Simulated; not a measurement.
Input structure:

```
CELL_PARAMETERS angstrom
5.91368 0.00000 0.00000
-2.95684 5.12140 0.00000
0.00000 0.00000 24.55410
ATOMIC_POSITIONS crystal
Ta 0.33333 0.16667 0.31208
Ta 0.33333 0.66667 0.31208
Ta 0.83333 0.16667 0.31208
Ta 0.83333 0.66667 0.31208
Ta 0.66124 0.33062 0.40980
Ta 0.66667 0.83333 0.41662
Ta 0.16938 0.33062 0.40980
Ta 0.16938 0.83876 0.40980
Ta 0.00000 0.50000 0.49893
Ta 0.01029 0.00514 0.51394
Ta 0.49486 0.48971 0.51394
Ta 0.49486 0.00514 0.51394
I 0.66667 0.83333 0.61212
H 0.66667 0.83333 0.68792
```

What would you see if this were drawn?

It has the composition Ta₁₂HI. Counting shared atoms by their share gives 12 Ta, 1 H, 1 I, or 14 atoms. Neighbours within bonding distance: Ta 9 to 12 (mean 10.2), H 1 and I 4.

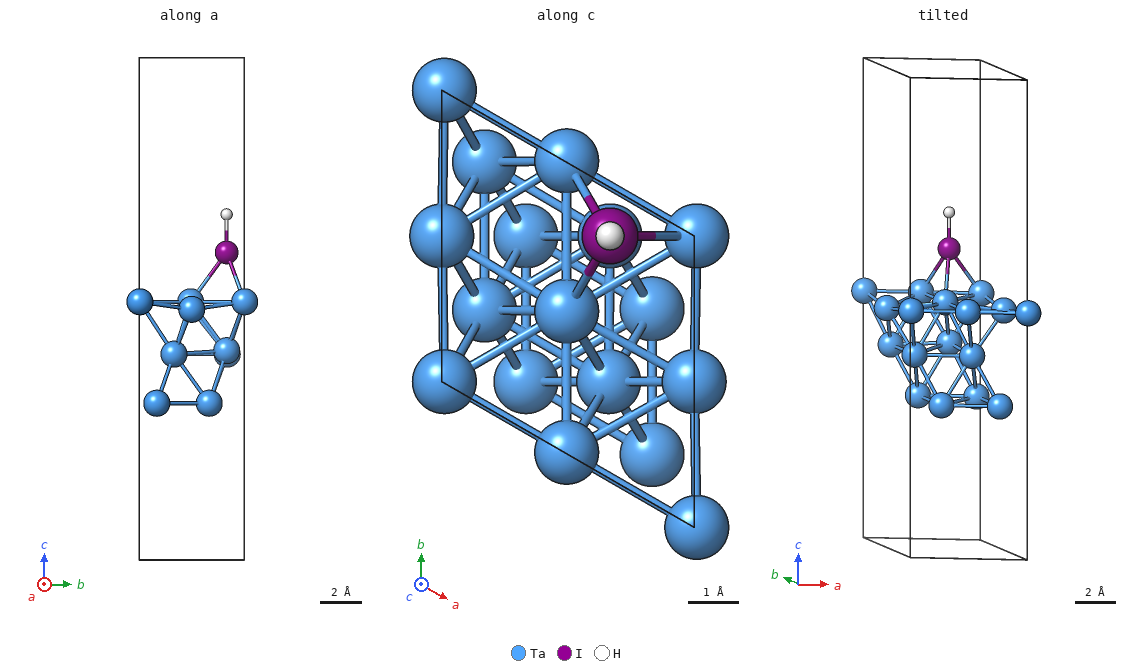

View along the a axis, along the c axis and slightly off an axis, drawn as a ball-and-stick model. One simulation cell is outlined, and atoms on its boundary appear in each equivalent place. Colours: tantalum blue, hydrogen white, iodine pink.

Its origin is a structure based on an entry of the Crystallography Open Database, from which, or from its relaxed cell, a slab was cut and an adsorbate added. The atoms were relaxed in a fixed cell with DFT PBE+D3(BJ), scalar-relativistic, plane waves, PAW, but for four held in place.

The PBE+D3(BJ) relaxation behind this (14 atoms in its input) needed 1.9 min of wall time on 4 threads of Arm Neoverse V1, with a peak memory of 1.5 GiB. Command: `dft run input.yaml --threads 4 --pin off --max-ram 10240MiB --backend cpu --events-out ev --progress --plain --runs-dir out`. The host was shared, so the time is rough. The program was a development build.
